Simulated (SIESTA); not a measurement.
**A series of single points on Li**

System: Li (Im-3m, 1 atom in the cell).
Method: Kohn-Sham DFT of a periodic cell, PBE, PseudoDojo 0.4 standard, converted to PSML, no spin polarisation (SIESTA 5.4.2).

The 7 runs differ only in the geometry, by an even scaling of the cell at fixed fractional positions. The structure derives from an entry of the Crystallography Open Database.

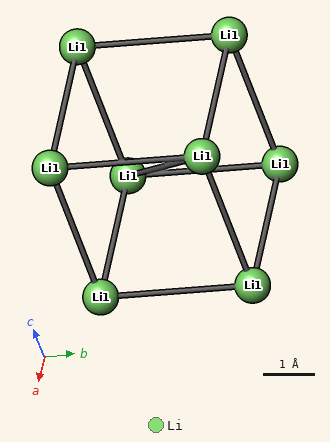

Figure 1. The structure of run 4 (ball-and-stick view of the cell of the calculation, seen at an oblique angle; atoms are numbered from 1 in the order of the input).

**Input of run 4**
```
SystemName                      Lithium
SystemLabel                     Li
NumberOfSpecies                 1
NumberOfAtoms                   1
%block ChemicalSpeciesLabel
  1   3 Li
%endblock ChemicalSpeciesLabel

LatticeConstant                 1.0 Ang
%block LatticeVectors
    -1.7546500000     1.7546500000     1.7546500000
     1.7546500000    -1.7546500000     1.7546500000
     1.7546500000     1.7546500000    -1.7546500000
%endblock LatticeVectors
AtomicCoordinatesFormat         Fractional
%block AtomicCoordinatesAndAtomicSpecies
     0.0000000000     0.0000000000     0.0000000000  1  Li
%endblock AtomicCoordinatesAndAtomicSpecies

%block kgrid.MonkhorstPack
   11   0   0  0.0
    0  11   0  0.0
    0   0  11  0.0
%endblock kgrid.MonkhorstPack
XC.Functional                   GGA
XC.Authors                      PBE
PAO.BasisSize                   DZP
PAO.EnergyShift                 0.002 Ry
Mesh.Cutoff                     800 Ry
OccupationFunction              FD
ElectronicTemperature           0.05 eV
MaxSCFIterations                120
SCF.MustConverge                false
SCF.Mixer.Method                Pulay
SCF.Mixer.Weight                0.25
SCF.Mixer.History               8
SCF.DM.Tolerance                5.0e-05
SCF.H.Tolerance                 1.0e-03 eV
WriteForces                     true
Charge.Mulliken                 end
Charge.Hirshfeld                end
Charge.Voronoi                  end
SaveRho                         true
SaveElectrostaticPotential      true
%block PAO.PolarizationScheme
  Li non-perturbative
%endblock PAO.PolarizationScheme
%block PAO.Basis
  Li 3
  n=1 0 1
    2.890
  n=2 0 2
    9.500 0.000
  n=2 1 1
    9.500
%endblock PAO.Basis
```

Command:
```bash
siesta < Li.fdf > Li.out 2>&1
```

Lattice vectors (Å) and fractional positions of run 4:
```
  -1.754650    1.754650    1.754650
   1.754650   -1.754650    1.754650
   1.754650    1.754650   -1.754650
Li  0.000000  0.000000  0.000000
```

Run 2 has the same physical settings and fractional positions; its lattice vectors (Å) are:
```
  -1.730936    1.730936    1.730936
   1.730936   -1.730936    1.730936
   1.730936    1.730936   -1.730936
```

**Results, with one run withheld**

```csv
run,volume per atom (Å³),"free energy per atom, from the lowest run given (meV)",pressure (GPa)
1,20.312,0.08,0.37
2,20.744,?,?
3,21.177,0.00,−0.32
4,21.609,1.24,−0.60
5,22.041,3.24,−0.87
6,22.473,5.92,−1.11
7,22.905,9.23,−1.33
```

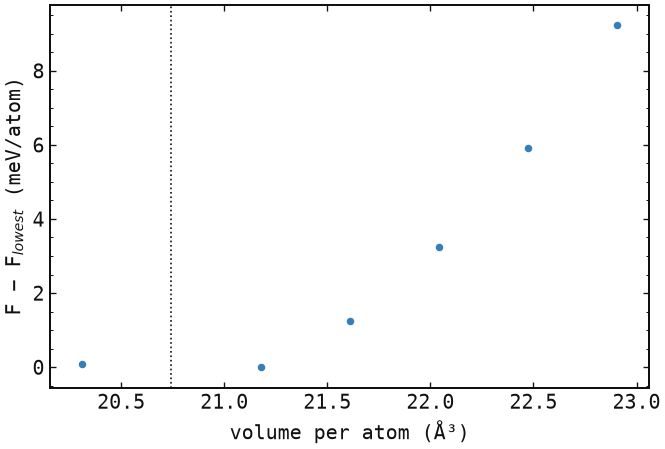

Figure 2. Free energy per atom of the runs given; the dotted line marks run 2.

Fit the runs given and predict run 2.

A cubic polynomial in V^(−2/3) (the Birch–Murnaghan form), fitted to the 6 runs given, misses them by under 0.01 meV per atom. With x = V^(−2/3) − 0.12844 Å⁻², it reads F = 1.7045 − 1074.7 x + 1.3716e+05 x² − 2.5205e+05 x³ (meV per atom). At run 2 it gives −0.42 meV per atom, and the run itself gives −0.42. The slope of the fit gives a pressure −dF/dV of 0.01 GPa there, and the run prints 0.01 GPa. The fit has its minimum at 20.757 Å³ per atom, where V d²F/dV² gives 16.1 GPa: the bulk modulus at this level, since symmetry fixes the shape and the positions.

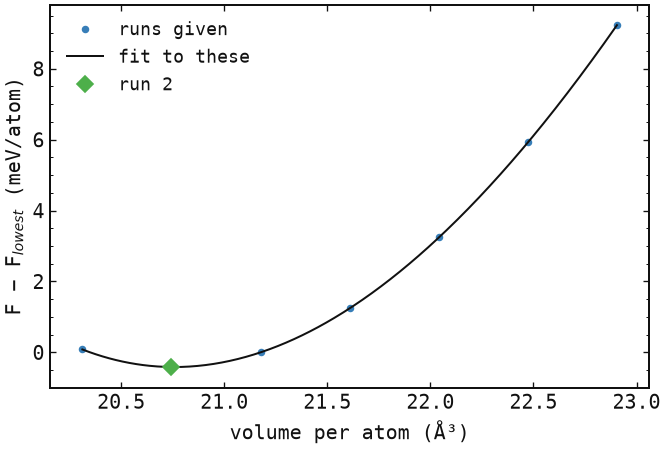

Figure 3. The fit and the withheld run.

**Some lines of the output (run 2)**
```
[...]
outcell: Cell volume (Ang**3)        :     20.7445
stepf: Fermi-Dirac step function
siesta: Etot    =      -195.979631
siesta: FreeEng =      -195.983084
        iscf     Eharris(eV)        E_KS(eV)     FreeEng(eV)     dDmax    Ef(eV) dHmax(eV)
siesta: E_KS(eV) =             -195.9797
siesta: E_KS - E_eggbox =      -195.9797
siesta: Etot    =      -195.979674
siesta: FreeEng =      -195.983115
siesta:         Fermi =      -6.333803
siesta: Cell volume =         20.744488 Ang**3
    Orbital volume contribution        =           1.621125 eV
```

Notes: Points of doubt noted for this run: mulliken charges mean little with such far-reaching orbitals. With a small basis of atomic orbitals these values can differ much from converged plane-wave results.

Cost: 7 timed runs behind this (PBE single point) needed 14 to 17 s of wall time each (median 16 s), on one thread of Intel Xeon Platinum 8375C (Ice Lake). Launch command of the longest: `siesta Li.fdf > Li.out 2>&1`. The hosts were shared with other jobs.
